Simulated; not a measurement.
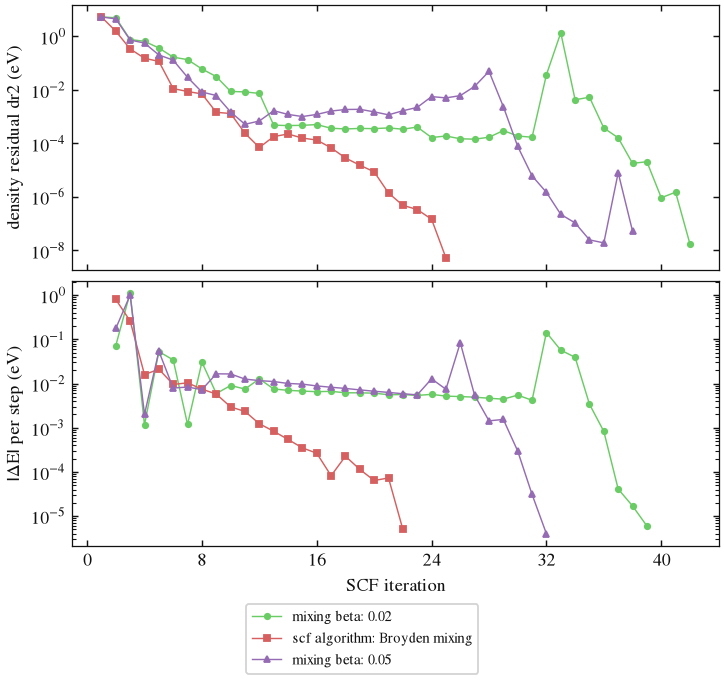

Convergence of one system under several settings.
System: CoO (P3m1, 4 atoms in the cell).
Method: DFT PBEsol, scalar-relativistic, plane waves, PAW; cutoff 420 eV, 18×18×8 k-mesh, Gaussian smearing of 0.1 eV, collinear spins.

### Which runs converged, and in how many iterations?

“scf algorithm: Broyden mixing” converged in 25 iterations. “mixing beta: 0.05” converged in 38 iterations. “mixing beta: 0.02” converged in 42 iterations.

### Which is quickest by iteration count?

“scf algorithm: Broyden mixing”, with 25 against 38 for the next.

The converged runs agree in energy within 1 meV per atom.

Time and hardware: 3 timed runs behind this (PBEsol single point) took 67 s to 1.7 min of wall time each, on one thread of Intel Xeon 6975P-C (Granite Rapids). Shared hosts; development build.
